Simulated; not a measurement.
Run report: TiSe, single-point calculation

The run: single-point calculation of TiSe (P6₃/mmc, 4 atoms in the cell). Method and program: DFT, LDA, all-electron LAPW, no spin polarisation.

The structure derives from a Materials Project entry. Figures and captions count atoms from 1; the log counts them from 0 in places.

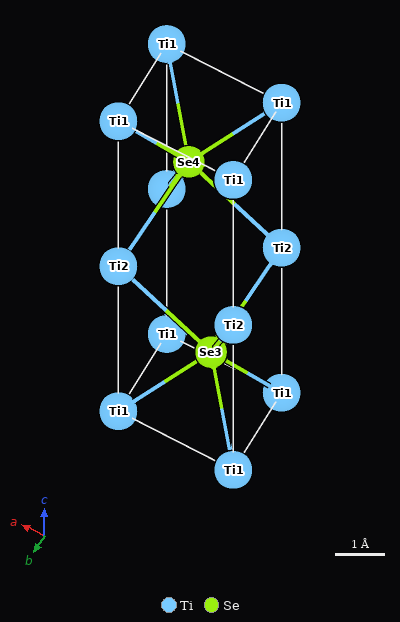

*The input geometry (ball-and-stick view of the cell of the calculation, seen at an oblique angle; atoms are numbered from 1 in the order of the input).*

Near neighbours in the crystal (not all of them lie inside the picture): Ti has 6 Se at 2.60 Å; Se has 6 Ti at 2.60 Å.

## Input
```yaml
crystal:
  lattice:
    - [3.4291379279, 0.0, 0.0]
    - [-1.714568964, 2.9697205587, 0.0]
    - [0.0, 0.0, 6.76514164]
  atoms:
    - { symbol: Ti, position: [0.0, 0.0, 0.0] }
    - { symbol: Ti, position: [0.0, 0.0, 0.5] }
    - { symbol: Se, position: [0.3333333333, 0.6666666667, 0.25] }
    - { symbol: Se, position: [0.6666666667, 0.3333333333, 0.75] }
kpoints:
  mp_grid: { grid: [14, 14, 6] }
  band_path:
    path:
      - [0.0, 0.0, 0.0]
      - [0.5, 0.0, 0.0]
      - [0.3333333333, 0.3333333333, 0.0]
      - [0.0, 0.0, 0.0]
      - [0.0, 0.0, 0.5]
      - [0.5, 0.0, 0.5]
      - [0.3333333333, 0.3333333333, 0.5]
      - [0.0, 0.0, 0.5]
      - [0.5, 0.0, 0.5]
    npoints: 14
scf:
  occupations: { method: gaussian, width: 0.001 }
hamiltonian:
  xc: lda
  pseudopotentials: { kind: all_electron, lapw: { basis_error: 0.0005 } }
output:
  forces: true
  stress: true
  eigenvalues: true
  populations: true
accuracy: low
basis:
  xc_grid: 2
```

Hardware: 1 thread of an x86-64 CPU, shared host.

Command:
```bash
dft run input.yaml --threads 1 --pin off --max-ram 4096MiB --backend cpu --events-out ev --progress --plain --runs-dir out
```

## What the program printed
```
Ti: projections on atomic orbitals take those of the free atom 1s2 2s2 2p6 3s2 3p6 3d2 4s2, of charge +0.00 (hamiltonian.pseudopotentials.projection_atoms)
Se: projections on atomic orbitals take those of the free atom 1s2 2s2 2p6 3s2 3p6 3d10 4s2 4p4, of charge +0.00 (hamiltonian.pseudopotentials.projection_atoms)
LAPW: plane waves up to 8.602 Å⁻¹, error target 5.0e-4 eV per atom; small_component_spin mean_spin; Ti in spheres of 1.314 Å, 12 of its electrons in bands, Dirac shells []; Se in spheres of 1.290 Å, 24 of its electrons in bands, Dirac shells [] (how accurate: hamiltonian.pseudopotentials.lapw.basis_error, Limitations)
Engine: dft, x86_64-unknown-linux-gnu
Pseudopotentials: kind: all_electron
Pseudopotential: Ti, LAPW, valence charge 12, lapw/all_electron/scalar/gaussian/Ti, Koelling and Harmon's equation, gaussian nucleus
Pseudopotential: Se, LAPW, valence charge 24, lapw/all_electron/scalar/gaussian/Se, Koelling and Harmon's equation, gaussian nucleus
Functional definition: SPW92
  exchange = slater_x
  correlation = pw_c
Crystal: 4 atoms, lattice volume = 68.893 Å³
Basis set: ecut = 281.9167684795413 eV, 763 PW (Γ), exchange–correlation at level 2
Bands: 44, of which v1, the nominal top of the filled ones, is band 36 counted from 1 (35 counted from 0)
Symmetry: 24 space group operations
Space group: P63/mmc (ITA 194), of the structure as read, at distance tolerance 4.1e-5 Å
k-points: 96 of 1176
Non-local potential: Ti, projectors of the file, none
Non-local potential: Se, projectors of the file, none
Initial density: superposition of atomic densities (chi_scale 0.1, normalization cell, long waves kept (reshape's long-wave potential 0.00 eV rms))
Initial wavefunctions: plane waves of lowest kinetic energy (no species holds an atomic orbital)
Functional: x = slater, c = lda
iter 1 solved again at ethr=2.33e-4 eV; its pass at ethr=1.00e-1 eV (dr2=1.68e-1 eV) is discarded
SCF iter   1: F=—  HF=-178453.078322 eV  |F-HF|=—  |Δ(HF+E_count)|=         —  Δρ=1.53e-2  dr2=1.70e-1  ethr=2.33e-4  ⟨swp⟩=2.9  Hψ=28422  notcnv=0
preconditioner: auto → Resta (q_TF=auto, 2.748 Å⁻¹)  ε∞=7.7  [insulator: Δε(μ)=0.002 eV  Ē_g=7.705 eV  σ=0.001 eV  W_gap=0.61  n_scr=22 (ndim 8)  ℏωp=20.0 eV  f_vac=0.000  D(μ)=21.90/eV (n_scr^D=490)  ε∞_Penn≈7.7]
SCF iter   2: F=—  HF=-178452.994609 eV  |F-HF|=—  |Δ(HF+E_count)|=   8.37e-2  Δρ=9.06e-3  dr2=7.53e-2  ethr=2.33e-4  ⟨swp⟩=3.0  Hψ=14351  notcnv=0
SCF iter   3: F=—  HF=-178452.977137 eV  |F-HF|=—  |Δ(HF+E_count)|=   1.75e-2  Δρ=7.27e-3  dr2=4.78e-2  ethr=1.05e-4  ⟨swp⟩=2.6  Hψ=13689  notcnv=0
SCF iter   4: F=—  HF=-178452.965719 eV  |F-HF|=—  |Δ(HF+E_count)|=   1.14e-2  Δρ=2.76e-3  dr2=7.62e-3  ethr=6.63e-5  ⟨swp⟩=2.0  Hψ=13536  notcnv=0
SCF iter   5: F=—  HF=-178452.963246 eV  |F-HF|=—  |Δ(HF+E_count)|=   2.47e-3  Δρ=9.99e-4  dr2=1.03e-3  ethr=1.06e-5  ⟨swp⟩=2.0  Hψ=13536  notcnv=0
iter 6 solved again at ethr=1.22e-7 eV; its pass at ethr=1.43e-6 eV (dr2=8.75e-5 eV) is discarded
SCF iter   6: F=—  HF=-178452.963124 eV  |F-HF|=—  |Δ(HF+E_count)|=   1.22e-4  Δρ=3.29e-4  dr2=8.74e-5  ethr=1.22e-7  ⟨swp⟩=2.0  Hψ=22109  notcnv=0
SCF iter   7: F=—  HF=-178452.963085 eV  |F-HF|=—  |Δ(HF+E_count)|=   3.88e-5  Δρ=8.75e-5  dr2=3.87e-6  ethr=1.21e-7  ⟨swp⟩=2.5  Hψ=13594  notcnv=0
SCF iter   8: F=—  HF=-178452.963086 eV  |F-HF|=—  |Δ(HF+E_count)|=   8.79e-7  Δρ=2.97e-5  dr2=5.72e-7  ethr=5.38e-9  ⟨swp⟩=2.0  Hψ=12769  notcnv=0
SCF iter   9: F=-178452.963086 eV  HF=-178452.963086 eV  |F-HF|=1.61e-8  |Δ(HF+E_count)|=   2.25e-7  Δρ=4.26e-6  dr2=1.45e-8  ethr=7.95e-10  ⟨swp⟩=2.0  Hψ=12772  notcnv=0
SCF 1 converged in 9 iterations: F = -178452.963086 eV  dr2 = 1.45e-8
```

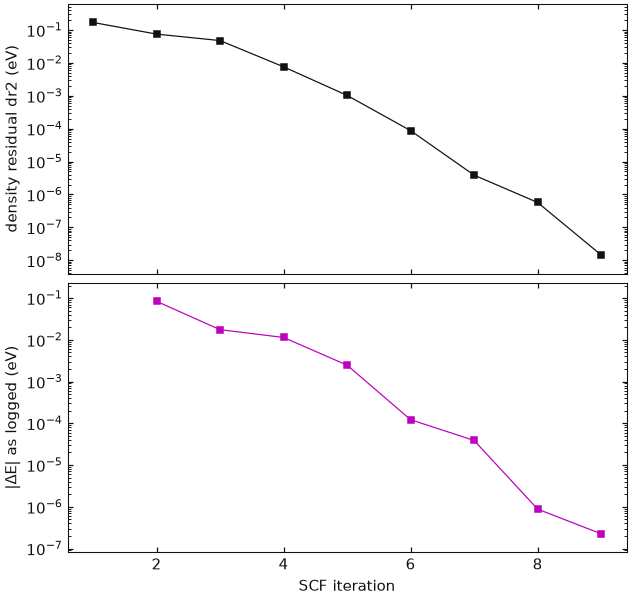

*Convergence of the self-consistent field: density residual dr2 and size of the energy change against the SCF iteration.*

The residual falls at every step.

```
NSCF: frozen V_eff on 113 k-points
SCF converged after 9 iterations
Free energy (F): -178452.963086 eV
Harris-Foulkes:  -178452.963086 eV  (|F-HF|=1.61e-8)
Internal energy: -178452.963080 eV  (E = F + TS)
E sigma→0 (E₀):  -178452.963083 eV
Entropy (-TS):   -0.000006 eV (-0.001 meV/atom)
Fermi energy:    14.711219 eV
--- Per-component energies (eV) ---
  E_band       = -3268.862386
  E_kinetic    = 181946.461902
  E_xc         = -6817.380618
  E_electrostatic = -353582.044364  (all electrons and nuclei)
  E_smearing   = -0.000006  (= −TS)
  E_closure    = 0.000000  (closes the sum)
  E_atoms      = -178424.717360  (free atoms, spherical and without spin; not in F)
  Σ components = -178452.963086   (vs F -178452.963086, Δ=0.00e0)
  Basis errors (estimates in eV, not in F): energy 1.4e-4 per atom: plane waves 1.2e-4 (6.7e-5 summed), levels above the bands 0.0e0, relativity 3.9e-9, radial functions 2.1e-5, core shells 4.2e-7; eigenvalues (radial functions only) 5.3e-7; not estimated: angular momenta, meshes, grids; target (lapw.basis_error) 5.0e-4; muffin-tin radii Ti 1.314 Å, Se 1.290 Å
--- Forces (eV/Å), atoms counted from 1 ---
  atom   1  Ti     0.00000000     0.00000000    -0.00000000
  atom   2  Ti     0.00000000     0.00000000     0.00000000
  atom   3  Se     0.00000000    -0.00000000     0.00000000
  atom   4  Se    -0.00000000     0.00000000     0.00000000
  max |Σ_I F_I| component: 1.39e-17 eV/Å
--- Stress (GPa, compression-positive) ---
       -7.982930      -0.000000       0.000000
       -0.000000      -7.982930       0.000000
        0.000000       0.000000      -7.984349
  P = ⅓ Tr σ = -7.9834 GPa (-79.834 kbar)
--- Band table (eV; the first three rows and the last of 96) ---
  k-point 0: bands = ["-193.2737", "-193.2737", "-133.3194", "-133.3194", "-133.3076", "-133.3076", "-133.3076", "-133.3076", "-42.0668", "-42.0588", "-34.0819", "-34.0819", "-34.0818", "-34.0818", "-34.0769", "-34.0766", "-34.0665", "-34.0665", "-34.0664", "-34.0664", "-18.7846", "-18.6644", "-18.5995", "-18.5995", "-18.5891", "-18.5891", "-0.9627", "0.0908", "7.2453", "11.4390", "11.4390", "11.7784", "12.7719", "13.7327", "13.7327", "14.4800", "14.4800", "14.6989", "14.6989", "15.7495", "15.7495", "16.0995", "18.0421", "18.4192"]
  k-point 1: bands = ["-193.2737", "-193.2737", "-133.3194", "-133.3194", "-133.3076", "-133.3076", "-133.3076", "-133.3076", "-42.0663", "-42.0594", "-34.0819", "-34.0819", "-34.0818", "-34.0818", "-34.0769", "-34.0766", "-34.0665", "-34.0665", "-34.0664", "-34.0664", "-18.7766", "-18.6726", "-18.5988", "-18.5988", "-18.5898", "-18.5898", "-0.9037", "0.0043", "7.4582", "11.0764", "11.5182", "11.5182", "13.2725", "13.2725", "13.3069", "14.7450", "14.7450", "14.9293", "14.9293", "15.7740", "15.7740", "15.8626", "18.2269", "18.2269"]
  k-point 2: bands = ["-193.2737", "-193.2737", "-133.3194", "-133.3194", "-133.3076", "-133.3076", "-133.3076", "-133.3076", "-42.0648", "-42.0608", "-34.0818", "-34.0818", "-34.0818", "-34.0818", "-34.0769", "-34.0767", "-34.0665", "-34.0665", "-34.0664", "-34.0664", "-18.7548", "-18.6947", "-18.5969", "-18.5969", "-18.5917", "-18.5917", "-0.7361", "-0.2167", "8.0540", "9.9890", "11.7535", "11.7535", "12.6564", "12.6564", "14.0071", "14.8738", "14.8738", "15.1861", "15.1861", "15.3164", "16.1901", "16.1901", "17.7010", "17.7010"]
  k-point 95: bands = ["-193.2737", "-193.2737", "-133.3194", "-133.3194", "-133.3076", "-133.3076", "-133.3076", "-133.3076", "-42.0499", "-42.0499", "-34.0826", "-34.0826", "-34.0820", "-34.0820", "-34.0754", "-34.0754", "-34.0650", "-34.0650", "-34.0646", "-34.0646", "-18.6929", "-18.6929", "-18.6901", "-18.6901", "-18.6709", "-18.6709", "0.8696", "0.8696", "8.6677", "8.6677", "9.3529", "9.3529", "10.0174", "10.0174", "14.2780", "14.2780", "15.9343", "15.9343", "16.0761", "16.0761", "16.3951", "16.3951", "18.4627", "18.4627"]
--- Löwdin populations: 4 sites ---
  site symbol       q [e]
     0     Ti     21.5896
     1     Ti     21.5896
     2     Se     34.2528
     3     Se     34.2528
  spilling = 0.002815 (of n_electrons = 112.000000)
```

## File populations.tsv
```
# site	symbol	l	j	q
# orbitals = lowdin
# n_electrons = 112.000000
# spilling = 0.002815
# projection_atom_Ti: 1s2 2s2 2p6 3s2 3p6 3d2 4s2
# projection_atom_Se: 1s2 2s2 2p6 3s2 3p6 3d10 4s2 4p4
0	Ti	0_1S	-	1.999983
0	Ti	0_2S	-	1.999166
0	Ti	0_3S	-	1.978910
0	Ti	0_4S	-	0.488633
0	Ti	1_2P	-	5.999975
0	Ti	1_3P	-	5.995148
0	Ti	2_3D	-	3.127737
1	Ti	0_1S	-	1.999983
1	Ti	0_2S	-	1.999166
1	Ti	0_3S	-	1.978910
1	Ti	0_4S	-	0.488633
1	Ti	1_2P	-	5.999975
1	Ti	1_3P	-	5.995148
1	Ti	2_3D	-	3.127737
2	Se	0_1S	-	1.999991
2	Se	0_2S	-	1.999623
2	Se	0_3S	-	1.992563
2	Se	0_4S	-	1.716543
2	Se	1_2P	-	5.999989
2	Se	1_3P	-	5.998446
2	Se	1_4P	-	4.546571
2	Se	2_3D	-	9.999093
3	Se	0_1S	-	1.999991
3	Se	0_2S	-	1.999623
3	Se	0_3S	-	1.992563
3	Se	0_4S	-	1.716543
3	Se	1_2P	-	5.999989
3	Se	1_3P	-	5.998446
3	Se	1_4P	-	4.546571
3	Se	2_3D	-	9.999093
```

## Key numbers

```csv
quantity,value
outcome,converged
space group (tolerance 0.01 Å),P6₃/mmc (194)
electrons in bands (core shells apart),72
free energy,−178452.9631 eV
Fermi energy,14.711 eV
pressure,−7.98 GPa
largest force (length of the vector),under 0.001 eV/Å
wall time,95 s
peak memory,0.9 GiB
```

## Notes

Settings chosen away from the usual ones: scf.occupations.method = "gaussian", scf.occupations.width = 0.001, accuracy = "low", basis.xc_grid = 2. These settings are looser than, or depart from, a standard set-up, so the numbers are not reference values for this system. The input asks for low accuracy.
